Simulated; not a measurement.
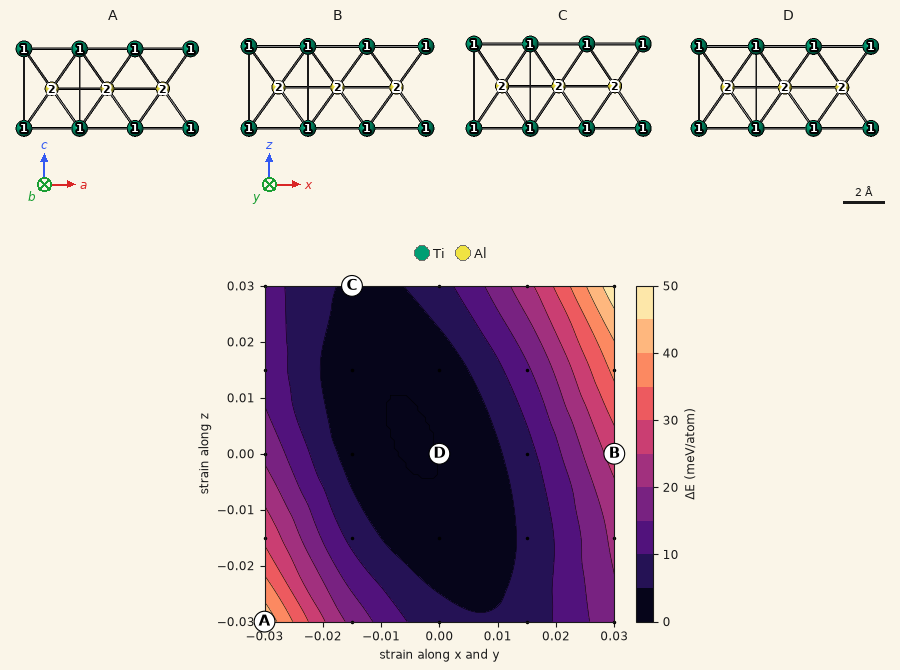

A scan of solid TiAl (P4/mmm): the cell is strained equally along x and y and separately along z, with the atoms kept at their fractional coordinates. x, y and z are the Cartesian axes of the input. The map is interpolated between the computed points (dots). The lettered frames are marked on it. Style: ball-and-stick. Shown: the cell of the calculation, repeated 3 × 2 × 1 with one cell outlined, along the b axis.

These are results of DFT PBE, scalar-relativistic, plane waves, PAW, not measurements. (plane-wave cutoff 420 eV; k-point mesh 16 × 16 × 12; occupations gaussian; smearing width 0.15 eV; no spin polarisation). Energies (free energies at the smearing named) are counted from the cell as listed in its source, which wasn't relaxed.

Describe the energy landscape.

Answer. In pairs of (strain along x and y; strain along z): the lowest computed point lies at (0.000, 0.000) (0.0 meV/atom), the highest at (0.030, 0.030) (48.5 meV/atom). The valley is tilted: raising the in-plane strain is made harder by raising the strain along z. Over the ranges scanned the energy rises more along the first axis, the in-plane strain. The pressure runs from −8.9 GPa at (0.030, 0.030) to 11.4 GPa at (−0.030, −0.030). The frames lie at A (−0.030, −0.030): 43.7 meV/atom, B (0.030, 0.000): 27.2 meV/atom, C (−0.015, 0.030): 4.1 meV/atom, D (0.000, 0.000): 0.0 meV/atom.

Cost: 25 of the runs behind this (PBE single point; inputs of 2 atoms) took 2.8 to 17 s of wall time each (median 3.1 s), on one thread of Intel Xeon 6975P-C (Granite Rapids) or Intel Xeon Platinum 8259CL (Skylake/Cascade Lake). Launch command: `dft run input.yaml --threads 1 --pin off --max-ram 2560MiB --backend cpu --events-out ev --progress --plain --runs-dir out`. The hosts were shared, and the program was a development build.
